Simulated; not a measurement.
# Calculations on Ta2O5

### Relaxation

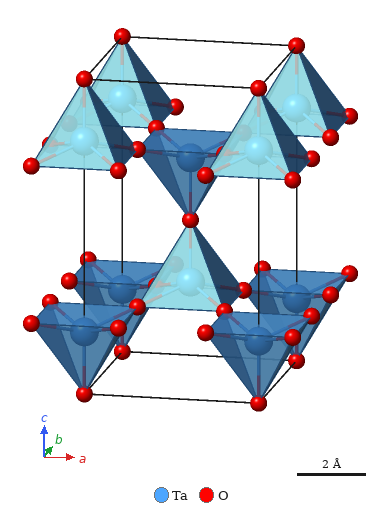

Starting structure of solid Ta$_{2}$O$_{5}$ (set up in I4/mmm). Style: polyhedral. Shown: the conventional cell (2 times the calculation's cell), slightly off an axis. Lengths and directions refer to the drawn axes.

Case: volume × 1.03, shape and atoms relaxed.

These are results of DFT r2SCAN, scalar-relativistic, plane waves, PAW, not measurements.

Input
```yaml
crystal:
  lattice:
    - [-2.6495333835, 2.6495333835, 4.8229979431]
    - [2.6495333835, -2.6495333835, 4.8229979431]
    - [2.6495333835, 2.6495333835, -4.8229979431]
  atoms:
    - { symbol: Ta, position: [0.1972472311, 0.1972472311, 0.0] }
    - { symbol: Ta, position: [0.8027527689, 0.8027527689, 0.0] }
    - { symbol: O, position: [0.0, 0.0, 0.0] }
    - { symbol: O, position: [0.5, 0.0, 0.0] }
    - { symbol: O, position: [0.0, 0.5, 0.0] }
    - { symbol: O, position: [0.0, 0.0, 0.5] }
    - { symbol: O, position: [0.5, 0.5, 0.5] }
basis:
  ecutwfc: 500
kpoints:
  mp_grid: { grid: [8, 8, 8] }
hamiltonian:
  xc: r2scan
scf:
  occupations: { method: gaussian, width: 0.02 }
output:
  forces: true
  stress: true
  eigenvalues: true
relax:
  adjacent_minimum: "off"
  f_tol: 0.01
  max_steps: 30
  cell: { stress_tol: 0.1, fix: [volume] }
```

Launched with:
```bash
dft run input.yaml --threads 2 --pin off --max-ram 5120MiB --backend cpu --events-out ev --progress --plain --runs-dir out
```

### Predict the outcome.

The largest moves relative to the cell, 0.012 Å, are those of Ta1 and Ta2. Ta2 goes along +c. O stays in place. The drawn cell changes at constant volume: a = b 5.299 → 5.275 Å (−0.5 %), c 9.646 → 9.735 Å (+0.9 %). Near-neighbour distances that change, for instance: Ta1–O3 1.903 → 1.908 Å. The space group stays I4/mmm (No. 139). After 3 accepted moves (4 points after the start) the energy has fallen by 0.8 meV per atom. Largest force component: 0.042 eV/Å at the start, 0.0064 eV/Å at the end. Pressure: −4.72 GPa at the start and −4.30 GPa at the end. At 1 point the geometry stayed and the basis and grid were re-selected for the new cell (energy shift of less than 0.05 meV per atom at most each time). The run took 24 s on 2 threads of AMD EPYC 9R45 (Zen 5), with other jobs on the host, peak memory 1 GiB.

Step by step:

| step | E − E(0), meV/atom | largest force component, eV/Å | pressure, GPa | note |
| --- | --- | --- | --- | --- |
| 0 | 0.00 | 0.0418 | -4.72 |  |
| 1 | -0.76 | 0.0627 | -4.40 |  |
| 2 | -0.80 | 0.0505 | -4.29 |  |
| 3 | -0.81 | 0.0065 | -4.30 |  |
| 4 | -0.81 | 0.0064 | -4.30 | same geometry, new basis |

After the run, drawn alike:

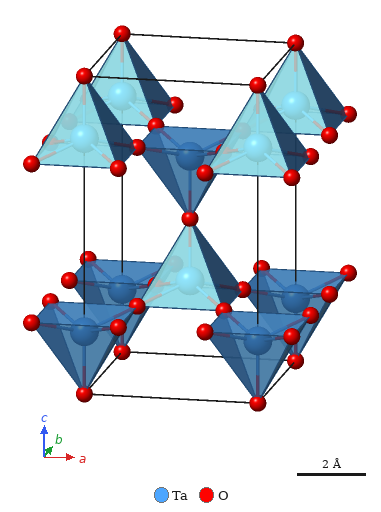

### Relaxation

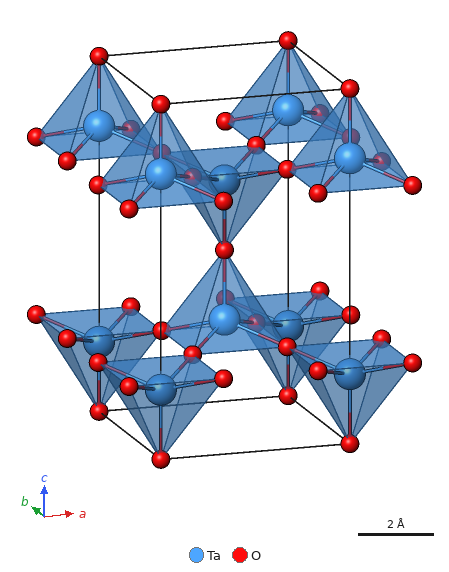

Starting structure of solid Ta2O5 (set up in I4/mmm). A polyhedral model of the conventional cell (2 times the calculation's cell), seen slightly off an axis. Lengths and directions refer to the drawn axes.

Case: volume × 1.06, shape and atoms relaxed.

Method: DFT r2SCAN, scalar-relativistic, plane waves, PAW.

Input file:
```yaml
crystal:
  lattice:
    - [-2.6627237948, 2.6627237948, 4.9144200086]
    - [2.6627237948, -2.6627237948, 4.9144200086]
    - [2.6627237948, 2.6627237948, -4.9144200086]
  atoms:
    - { symbol: Ta, position: [0.1960205652, 0.1960205652, 0.0] }
    - { symbol: Ta, position: [0.8039794348, 0.8039794348, 0.0] }
    - { symbol: O, position: [0.0, 0.0, 0.0] }
    - { symbol: O, position: [0.5, 0.0, 0.0] }
    - { symbol: O, position: [0.0, 0.5, 0.0] }
    - { symbol: O, position: [0.0, 0.0, 0.5] }
    - { symbol: O, position: [0.5, 0.5, 0.5] }
basis:
  ecutwfc: 500
kpoints:
  mp_grid: { grid: [8, 8, 8] }
hamiltonian:
  xc: r2scan
scf:
  occupations: { method: gaussian, width: 0.02 }
output:
  forces: true
  stress: true
  eigenvalues: true
relax:
  adjacent_minimum: "off"
  f_tol: 0.01
  max_steps: 30
  cell: { stress_tol: 0.1, fix: [volume] }
```

Command:
```bash
dft run input.yaml --threads 2 --pin off --max-ram 5120MiB --backend cpu --events-out ev --progress --plain --runs-dir out
```

### Predict the outcome.

Over 3 accepted moves (4 points after the start) the energy falls by 0.5 meV per atom. Largest force component: 0.069 eV/Å at the start, 0.0011 eV/Å at the end. Pressure: −8.37 GPa at the start and −8.08 GPa at the end. At 1 point the geometry stayed and the basis and grid were re-selected for the new cell (energy shift of less than 0.05 meV per atom at most each time). The largest moves relative to the cell, 0.008 Å, are those of Ta1 and Ta2. Ta2 goes along +c. O stays in place. The drawn cell changes at constant volume: a = b 5.325 → 5.307 Å (−0.4 %), c 9.829 → 9.899 Å (+0.7 %). Some distances before and after: Ta1–O3 1.927 → 1.933 Å. The space group stays I4/mmm (No. 139).

### A change

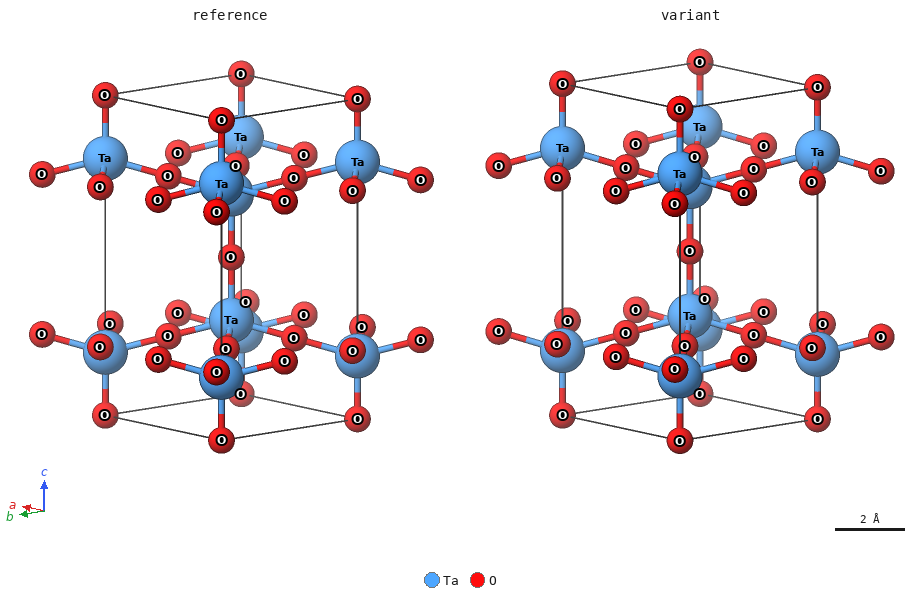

Left: solid Ta2O5 (set up in I4/mmm). Right: the same structure after one change, at the same scale. The picture is a ball-and-stick view of the conventional cell (2 times the calculation's cell), seen from a free direction. Lengths and directions refer to the drawn axes.

The calculation used DFT r2SCAN, scalar-relativistic, plane waves, PAW. (plane-wave cutoff 500 eV; k-point mesh 8 × 8 × 8; occupations gaussian; smearing width 0.02 eV; no spin polarisation)

What distinguishes the right structure from the left one?

Answer. The volume is changed by +6.0 %. The cell's shape and the atoms are relaxed at that volume.

And its effect?

Answer. The energy rises by 29.6 meV per atom. The pressure goes from 0.0 to −8.1 GPa. Cell: a = b 5.247 → 5.307 Å (+1.1 %), c 9.551 → 9.899 Å (+3.6 %). Volume +6.0 %. The largest moves relative to the cell, 0.020 Å, are those of Ta atoms. O stays in place. Among the bonded contacts that change: O–Ta 1.884 → 1.933 Å, O–Ta 1.922 → 1.953 Å. The space group stays I4/mmm (No. 139).
